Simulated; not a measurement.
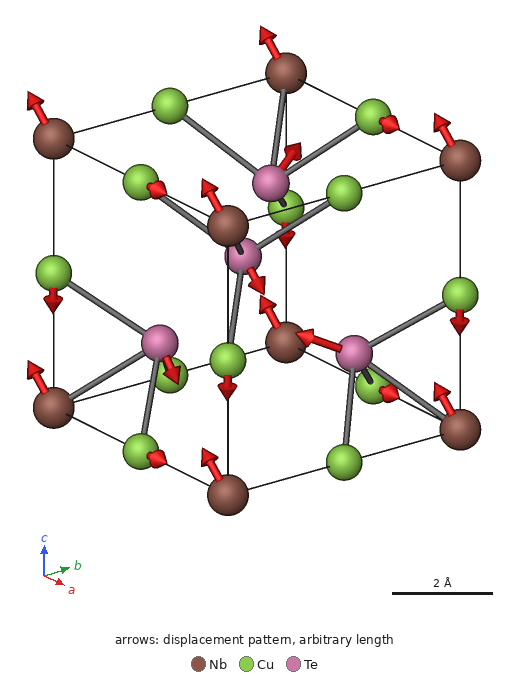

Lattice vibrations of crystalline NbCu$_{3}$Te$_{4}$, space group P-43m (No. 215), at the zone centre. The optical levels lie at 63 (×3), 100 (×3), 132 (×2), 148 (×3), 172 (×3), 173, 179 (×3), 262 (×3) cm⁻¹. One mode is drawn. The red arrows give the relative displacements of the atoms. The picture is a ball-and-stick view of the cell of the calculation, seen from a free direction.

Method: DFT PBEsol, scalar-relativistic, plane waves, PAW. Settings: plane-wave cutoff 420 eV; k-point mesh 6 × 6 × 6; occupations gaussian; smearing width 0.05 eV; no spin polarisation.

Frequencies are those without the non-analytic (LO–TO) term.

**Which of these frequencies is the drawn mode's?**

The level at 100 cm⁻¹. This is the T₂ mode (triply degenerate; one member of the set is drawn), optical level 2 of 8, counted from below, infrared- and Raman-active by symmetry. It mainly bends the Nb–Te, Cu–Te bonds; the kinetic energy is shared as Te 78 %, Nb 12 %, Cu 10 %.

Time and hardware: the PBEsol phonon run behind this needed 5.5 min of wall time on 2 threads of Arm Neoverse V2, with a peak memory of 1.5 GiB. The host was shared with other jobs. The program was a development build.
